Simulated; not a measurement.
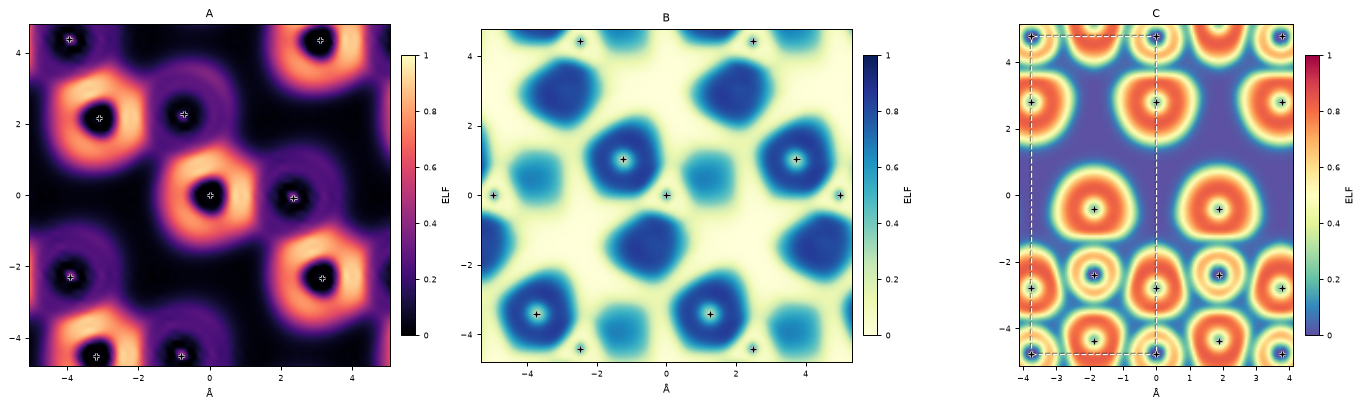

The electron localisation function of 3 systems, each on a plane through atoms (crosses mark nuclei in the plane).

Theory: DFT PBEsol, scalar-relativistic, plane waves, PAW.

System 1: SiO2, the (101) plane of the conventional cell. Space group I-42d; a cell that goes back to a database of computed crystals (as listed there, or changed since), not necessarily the ambient phase.

System 2: Ga16P15 (cell with a defect), the (100) plane of the calculation cell. Spin-polarised.

System 3: TiO2, the (100) plane of the conventional cell. Space group I4₁/amd; a cell that goes back to a database of computed crystals (as listed there, or changed since), not necessarily the ambient phase; computed without spin polarisation.

```cif
data_structure
_symmetry_space_group_name_H-M 'P 1'
_symmetry_Int_Tables_number 1
_cell_length_a 3.7688
_cell_length_b 3.7688
_cell_length_c 9.5583
_cell_angle_alpha 90.000
_cell_angle_beta 90.000
_cell_angle_gamma 90.000
_cell_volume 135.76
loop_
_atom_site_label
_atom_site_type_symbol
_atom_site_fract_x
_atom_site_fract_y
_atom_site_fract_z
_atom_site_occupancy
Ti1 Ti 0.00000 0.00000 0.00000 1
Ti2 Ti 0.50000 0.50000 0.50000 1
Ti3 Ti 0.00000 0.50000 0.25000 1
Ti4 Ti 0.50000 0.00000 0.75000 1
O1 O 0.00000 0.50000 0.45743 1
O2 O 0.50000 0.00000 0.95743 1
O3 O 0.00000 0.00000 0.20743 1
O4 O 0.50000 0.50000 0.70743 1
O5 O 0.00000 0.50000 0.04257 1
O6 O 0.50000 0.00000 0.54257 1
O7 O 0.00000 0.00000 0.79257 1
O8 O 0.50000 0.50000 0.29257 1
```

### Which map belongs to which system?

Panel A is system 2, Ga16P15: the plane holds Ga and P. Ga–P (2.35 Å): the ELF peaks at about 0.95 in the valence shell of P, 0.7 Å from its nucleus, and is about 0.75 at the midpoint. Panel B is system 1, SiO2: the plane holds Si and O. Si–O (1.62 Å): the ELF peaks at about 0.85 between the atoms (a short, strongly polar bond). Panel C is system 3, TiO2: the plane holds Ti and O. Ti–O (1.93 Å): the ELF peaks at about 0.80 in the valence shell of O, 0.6 Å from its nucleus, and is about 0.20 at the midpoint: no localised pair shows between them.

Wall-clock times: PBEsol cell relaxation (2 runs, 6 atoms), 6.7 to 13 s each; PBEsol relaxation (31 atoms), 2.4 min. They ran on 8 threads of Arm Neoverse V1 or Arm Neoverse V2. Launch command: `dft run input.yaml --threads 8 --pin off --max-ram 16384MiB --backend cpu --events-out ev --progress --plain --runs-dir out`. The times give a sense of scale, and aren't a controlled comparison. The hosts were shared, and the program was a development build.
